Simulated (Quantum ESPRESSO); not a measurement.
**A series of single points on Cd**

System: Cd (1 atom in the cell).
Method: Kohn-Sham DFT of a periodic cell, PBE, SSSP 1.3 efficiency PBE, no spin polarisation (Quantum ESPRESSO 7.5).

The 7 runs differ only in the geometry, by an even scaling of the cell at fixed fractional positions. The structure derives from a Materials Project entry.

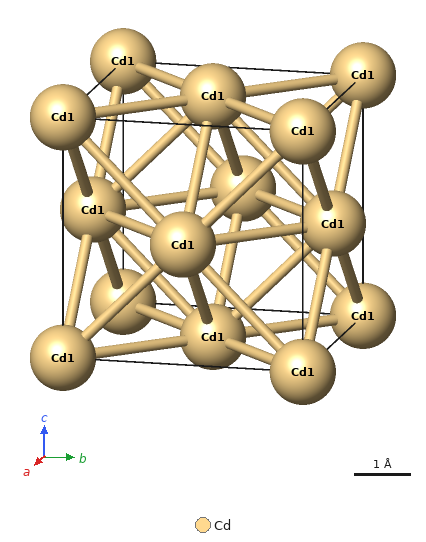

Figure 1. The structure of run 4 (ball-and-stick view of the cell 4 times as large as that of the calculation, set on its symmetry axes, seen slightly off an axis; atoms are numbered from 1 in the order of the input).

## Input of run 4
```
&CONTROL
  calculation = 'scf'
  prefix = 'pwscf'
  outdir = './tmp'
  pseudo_dir = './pseudo'
  tprnfor = .true.
  tstress = .true.
  disk_io = 'nowf'
/
&SYSTEM
  ibrav = 0
  nat = 1
  ntyp = 1
  ecutwfc = 60
  ecutrho = 480
  nbnd = 12
  occupations = 'smearing'
  smearing = 'fd'
  degauss = 0.00367493
/
&ELECTRONS
  conv_thr = 2d-10
  electron_maxstep = 120
  mixing_beta = 0.5
/
ATOMIC_SPECIES
Cd   112.4140 Cd.pbe-dn-rrkjus_psl.0.3.1.UPF
CELL_PARAMETERS angstrom
   0.0000000000    2.2181497500    2.2181497500
   2.2181497500    0.0000000000    2.2181497500
   2.2181497500    2.2181497500    0.0000000000
ATOMIC_POSITIONS crystal
Cd     0.0000000000    0.0000000000    0.0000000000
K_POINTS automatic
10 10 10 0 0 0
```

Command:
```bash
OMP_NUM_THREADS=1 pw.x -in pw.in > pw.out
```

Run 6 differs from it as follows:
```diff
-   0.0000000000    2.2181497500    2.2181497500
-   2.2181497500    0.0000000000    2.2181497500
-   2.2181497500    2.2181497500    0.0000000000
+   0.0000000000    2.2473392783    2.2473392783
+   2.2473392783    0.0000000000    2.2473392783
+   2.2473392783    2.2473392783    0.0000000000
```

## Results, with one run withheld

| run | volume per atom (Å³) | free energy per atom, from the lowest run given (meV) | pressure (GPa) |
| --- | --- | --- | --- |
| 1 | 20.518 | 39.98 | 6.04 |
| 2 | 20.954 | 25.20 | 4.58 |
| 3 | 21.391 | 14.16 | 3.29 |
| 4 | 21.827 | 6.44 | 2.14 |
| 5 | 22.264 | 1.72 | 1.10 |
| 6 | 22.701 | ? | ? |
| 7 | 23.137 | 0.00 | −0.63 |

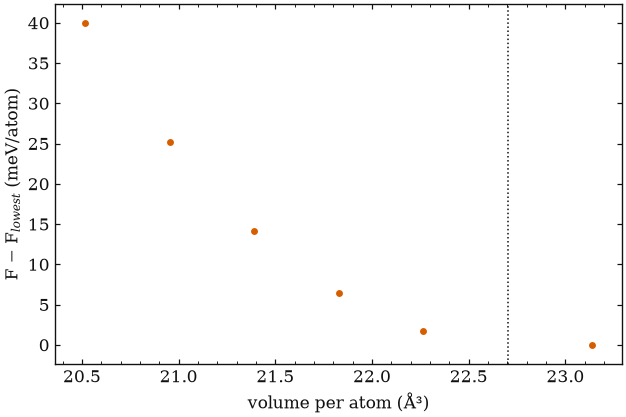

Figure 2. Free energy per atom of the runs given; the dotted line marks run 6.

Estimate the energy of run 6 from the others.

A cubic polynomial in V^(−2/3) (the Birch–Murnaghan form), fitted to the 6 runs given, misses them by at most 0.01 meV per atom. With x = V^(−2/3) − 0.12872 Å⁻², it reads F = 9.1338 + 4262.4 x + 4.7951e+05 x² + 1.5163e+06 x³ (meV per atom). At run 6 it gives −0.34 meV per atom, and the run itself gives −0.33. The slope of the fit gives a pressure −dF/dV of 0.30 GPa there, and the run prints 0.17 GPa. The two needn't agree exactly: the fit is approximate, and the printed stress carries an error of its own. The fit has its minimum at 22.853 Å³ per atom, where V d²F/dV² gives 44.1 GPa: the bulk modulus at this level, since symmetry fixes the shape and the positions.

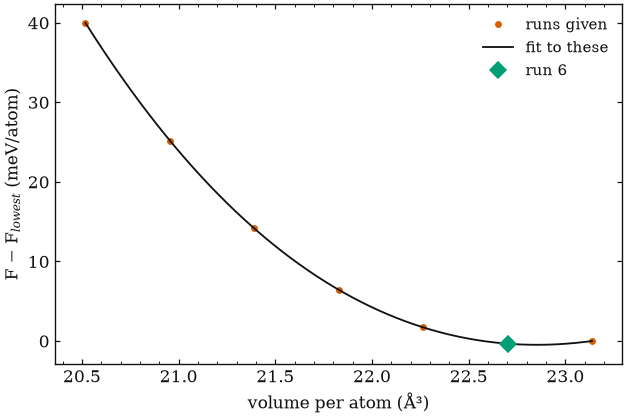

Figure 3. The fit and the withheld run.

## Some lines of the output (run 6)
```
[...]
     number of k points=    47  Fermi-Dirac smearing, width (Ry)=  0.0037
     total energy              =    -122.24093300 Ry
     total energy              =    -122.24663741 Ry
     total energy              =    -122.24692102 Ry
     total energy              =    -122.24694834 Ry
     total energy              =    -122.24694960 Ry
     total energy              =    -122.24695062 Ry
     total energy              =    -122.24695072 Ry
     total energy              =    -122.24695070 Ry
     the Fermi energy is    10.5176 ev
!    total energy              =    -122.24695071 Ry
     The total energy is F=E-TS. E is the sum of the following terms:
     Computing stress (Cartesian axis) and pressure
          total   stress  (Ry/bohr**3)                   (kbar)     P=        1.67
```

Run times: 7 timed runs behind this (PBE single point) needed 8.9 to 9.4 s of wall time each (median 9 s), on one thread of AMD EPYC 9R45 (Zen 5). The hosts were shared with other jobs, which can slow a run.
